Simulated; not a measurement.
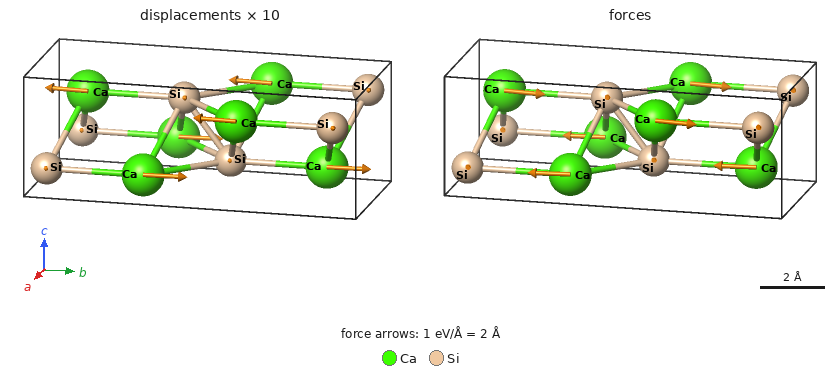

Left: a symmetric starting cell of CaSi, with orange arrows for the displacements applied to it (without the part that the change of the cell carries along). Right: the displaced structure with the computed forces. Besides, the cell is strained by +1.5 % along b, −0.4 % along c, −2.4 % along a (volume −1.3 %). Style: ball-and-stick. Shown: the conventional cell (2 times the calculation's cell), slightly off an axis. Lengths and directions refer to the drawn axes.

Theory: DFT PBE, scalar-relativistic, plane waves, PAW. Set-up: plane-wave cutoff 420 eV; k-point mesh 10 × 10 × 12; occupations gaussian; smearing width 0.1 eV; no spin polarisation.

Describe the distortion and the response.

Atoms are displaced by up to 0.14 Å (root mean square over those that move 0.10 Å) relative to the cell. No relaxation follows. The starting cell wasn't computed here and needn't be at equilibrium, so the pressure needn't be due to the change alone. The pressure is 0.8 GPa (not all of it need come from the change, since the unchanged cell can be under pressure at this level too). The principal stresses (compression positive) are 1.7 GPa along a, 1.1 GPa along c, −0.4 GPa along b. The largest forces, 0.69 eV/Å, act on 2 Ca atoms of the calculation's cell. The forces point straight back along the displacements (cosine −1.00). Some distances before and after: Ca–Si 3.131 → 3.329 Å, Ca–Si 3.226 → 3.093 to 3.115 Å, Ca–Si 3.108 → 3.023 to 3.046 Å. The space group (tolerance 0.01 Å) goes from Cmcm (No. 63) to Ama2 (No. 40).

The PBE single point behind this (4 atoms in its input) took 96 s of wall time on one thread (processor not recorded). Launch command: `dft run input.yaml --threads 1 --pin off --max-ram 1331MiB --backend cpu --events-out ev --progress --plain --runs-dir out`. The program was a development build.
